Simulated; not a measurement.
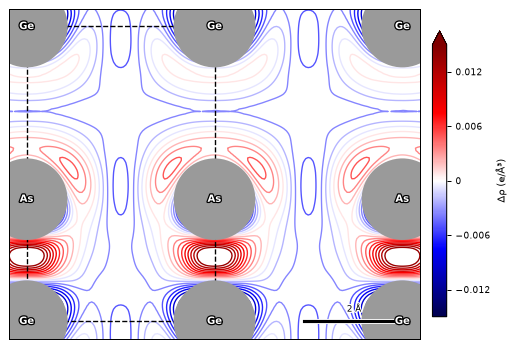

GeAs: difference of two self-consistent densities at the same geometry, ρ(r2SCAN) − ρ(PBEsol), on the (010) plane of the conventional cell. Grey discs cover the cores, where the PAW densities can't be compared. Cores are masked to 0.8 Å (Ge) and 0.8 Å (As).

Space group I4mm; not relaxed (largest force 0.7 eV/Å).

Both runs: unnamed code, scalar-relativistic, plane waves and PAW, same cutoff, k-points and PAW files (made with PBE).

How does the change of level move the electrons?

Answer. Against PBEsol, and outside the masked cores, the largest gain, 0.017 e/Å³, lies 1.1 Å from an arsenic nucleus and 1.3 Å from a germanium one, and the largest loss lies at the edge of the masked core of Ge.
Bader charges are Ge +0.36 and As −0.36 e with PBEsol and Ge +0.42 and As −0.42 e with r2SCAN.
At this volume the pressure is 0 GPa with PBEsol and 1 GPa with r2SCAN.

Run times: 46 s (r2SCAN) and 39 s (base cell), on 1 thread of Arm Neoverse V1 (shared host).
